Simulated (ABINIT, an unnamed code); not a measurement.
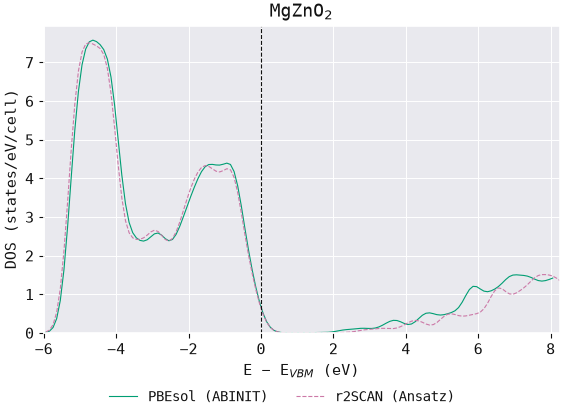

Total densities of states of MgZnO₂, space group P3m1, 4 atoms in the cell (a = 3.306 Å, c = 5.209 Å (hexagonal axes)), by two methods on the same cell. The DOS curves are built from the levels of the k mesh with Gaussians 0.55 eV wide, which also blur the band edges; ripples of that width can come from the mesh. Each is counted from its own valence-band top.

What changes from one method to the other?

PBEsol (ABINIT) gives a gap of 1.61 eV and r2SCAN (unnamed code) gives a gap of 2.21 eV.

Settings. PBEsol (ABINIT): JTH PAW PBE v2.0, no spin polarisation, no spin-orbit coupling, 9×9×5 k mesh, 626 eV cutoff, Fermi-Dirac smearing of 0.05 eV (ABINIT 10.8.3 (patched build)). r2SCAN (unnamed code): unnamed-code PAW, no spin polarisation, no spin-orbit coupling, 9×9×5 k mesh, 500 eV cutoff, Fermi-Dirac smearing of 0.05 eV (unnamed code).

Gaps are the smallest over all k points computed. The two runs differ in program as well. The cell is at −5 GPa in r2SCAN (unnamed code) and −5 GPa in PBEsol (ABINIT). The PAW data sets were made with another functional. LDA, GGA and most meta-GGA functionals understate gaps. The cell comes from a database of computed structures, and whether it is the stable form of this composition wasn't checked.

Wall times with 4 atoms in the input: r2SCAN band structure in the unnamed code, 20 s on one thread of Intel Xeon at 2.3 GHz. The hosts were shared, and the unnamed code was a development build.
